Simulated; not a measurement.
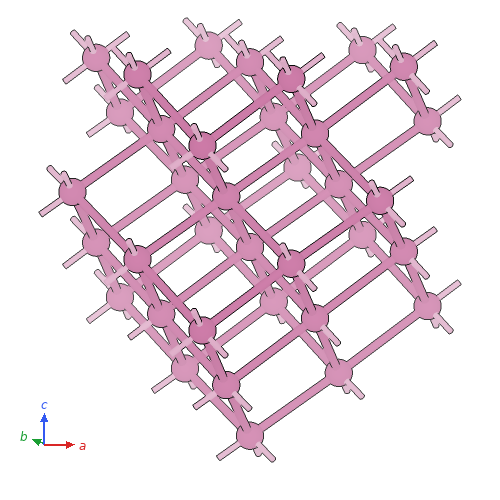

A cut-out of a periodic net derived from a crystal structure. Nodes are coloured by topological kind. Edges to nodes outside the piece are drawn as stubs.

**Describe the net.**

A uninodal 6-connected, three-periodic net. It is the pcu net, known from NaCl, ReO3 and the B-X framework of perovskite.

**Give point symbol and coordination sequence.**

4^12.6^3, sequence 6, 18, 38, 66.

Origin of the net. System AgBiS2 (space group R-3m, No. 166); source of the atomic positions: the input geometry of an electronic-structure calculation (not necessarily at equilibrium). Bonds are taken as Ag–S below 3.2 Å and Bi–S below 3.2 Å; no other contact counts. Simplification: prune 0- and 1-connected atoms, fold 2-connected ones into links. Ag, Bi and S are 6-connected nodes.

Cost: the run behind this (4 atoms in its input) needed 2.7 min on one thread of Arm Neoverse V1, with a peak memory of 0.73 GiB. The host was shared, so the time is rough. The program was a development build.
